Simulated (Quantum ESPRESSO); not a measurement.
# BaTiO₃: 7 runs along one coordinate

System: BaTiO₃ (Amm2, 5 atoms in the cell).
Method: Kohn-Sham DFT of a periodic cell, PBEsol, GBRV 1.5 PBEsol, no spin polarisation (Quantum ESPRESSO 7.5).

The 7 runs differ only in the geometry, by an even scaling of the cell at fixed fractional positions. The structure derives from an entry of the Crystallography Open Database.

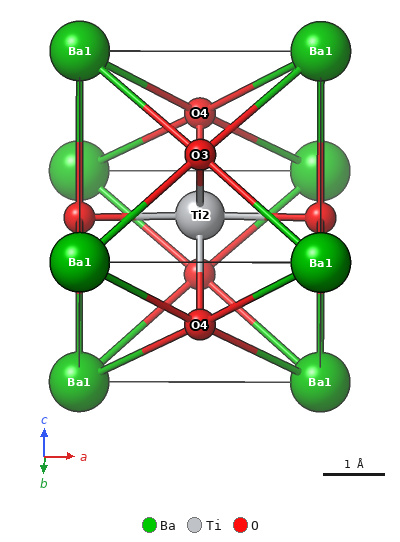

Figure 1. The structure of run 4 (ball-and-stick view of the cell of the calculation, seen at an oblique angle; atoms are numbered from 1 in the order of the input).

**Input of run 4**
```
&CONTROL
  calculation = 'scf'
  prefix = 'pwscf'
  outdir = './tmp'
  pseudo_dir = './pseudo'
  tstress = .true.
  disk_io = 'nowf'
/
&SYSTEM
  ibrav = 0
  nat = 5
  ntyp = 3
  ecutwfc = 45
  ecutrho = 360
  nbnd = 28
  occupations = 'smearing'
  smearing = 'fd'
  degauss = 0.00367493
/
&ELECTRONS
  conv_thr = 1d-09
  electron_maxstep = 120
  mixing_beta = 0.5
/
ATOMIC_SPECIES
Ba   137.3270 ba_pbesol_v1.uspp.F.UPF
Ti    47.8670 ti_pbesol_v1.4.uspp.F.UPF
O     15.9990 o_pbesol_v1.2.uspp.F.UPF
CELL_PARAMETERS angstrom
   3.9855000000    0.0000000000    0.0000000000
   0.0000000000    2.8369000000    2.8451500000
   0.0000000000   -2.8369000000    2.8451500000
ATOMIC_POSITIONS crystal
Ba     0.0000000000    0.0000000000    0.0000000000
Ti     0.5000000000    0.5124000000    0.5124000000
O      0.5000000000    0.9918400000    0.5052400000
O      0.5000000000    0.5052400000    0.9918400000
O      0.0000000000    0.4874000000    0.4874000000
K_POINTS automatic
7 7 7 0 0 0
```

Command:
```bash
OMP_NUM_THREADS=1 mpirun -n 2 pw.x -nk 2 -in pw.in > pw.out
```

Lattice vectors (Å) and fractional positions of run 4:
```
   3.985500    0.000000    0.000000
   0.000000    2.836900    2.845150
   0.000000   -2.836900    2.845150
Ba  0.000000  0.000000  0.000000
Ti  0.500000  0.512400  0.512400
O   0.500000  0.991840  0.505240
O   0.500000  0.505240  0.991840
O   0.000000  0.487400  0.487400
```

Run 5 differs from it as follows:
```diff
-   3.9855000000    0.0000000000    0.0000000000
-   0.0000000000    2.8369000000    2.8451500000
-   0.0000000000   -2.8369000000    2.8451500000
+   4.0118948090    0.0000000000    0.0000000000
+   0.0000000000    2.8556879648    2.8639926021
+   0.0000000000   -2.8556879648    2.8639926021
```

**Results, with one run withheld**

```tsv
run	volume per atom (Å³)	free energy per atom, from the lowest run given (meV)	pressure (GPa)	gap on the mesh (eV)
1	12.095	15.06	8.86	2.06
2	12.353	4.20	4.48	2.01
3	12.610	0.00	0.57	1.97
4	12.867	1.76	−2.93	1.93
5	13.125	?	?	?
6	13.382	20.65	−8.84	1.84
7	13.639	36.72	−11.33	1.80
```

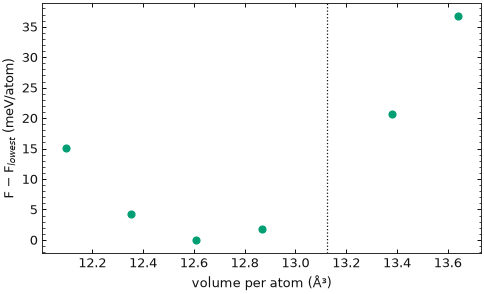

Figure 2. Free energy per atom of the runs given; the dotted line marks run 5.

What should run 5 give?

A cubic polynomial in V^(−2/3) (the Birch–Murnaghan form), fitted to the 6 runs given, misses them by at most 0.01 meV per atom. With x = V^(−2/3) − 0.18270 Å⁻², it reads F = 0.82879 − 1311.2 x + 4.6437e+05 x² + 5.9046e+05 x³ (meV per atom). At run 5 it gives 8.84 meV per atom, and the run itself gives 8.83. The slope of the fit gives a pressure −dF/dV of −5.94 GPa there, and the run prints −6.05 GPa. The two needn't agree exactly: the fit is approximate, and the printed stress carries an error of its own. The fit has its minimum at 12.659 Å³ per atom, where V d²F/dV² gives 178 GPa. Cell shape and fractional positions are held, so this is the stiffness under even scaling; the relaxed bulk modulus wasn't computed. The gap on the mesh goes, without turning, from 2.06 eV in run 1 to 1.80 eV in run 7; run 5 has 1.88 eV. These are gaps of this functional on this mesh, which can miss the band edges; they aren't the measured gap.

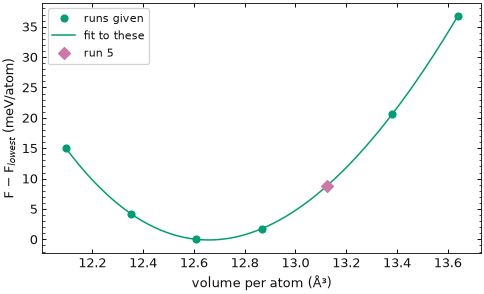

Figure 3. The fit and the withheld run.

**Some lines of the output (run 5)**
```
[...]
     total energy              =    -286.16444485 Ry
     total energy              =    -286.73380976 Ry
     total energy              =    -286.72856029 Ry
     total energy              =    -286.73386952 Ry
     total energy              =    -286.73395754 Ry
     total energy              =    -286.73398623 Ry
     total energy              =    -286.73398738 Ry
     total energy              =    -286.73398783 Ry
     total energy              =    -286.73398784 Ry
     the Fermi energy is    10.8496 ev
!    total energy              =    -286.73398784 Ry
     The total energy is F=E-TS. E is the sum of the following terms:
     Computing stress (Cartesian axis) and pressure
          total   stress  (Ry/bohr**3)                   (kbar)     P=      -60.51
```

Notes on the run: negative rho.

Run times: 7 timed runs behind this (PBEsol single point; inputs of 5 atoms) took 42 to 77 s of wall time each (median 61 s), on 2 MPI ranks of Intel Xeon Platinum 8375C (Ice Lake). The hosts were shared with other jobs, which can slow a run.
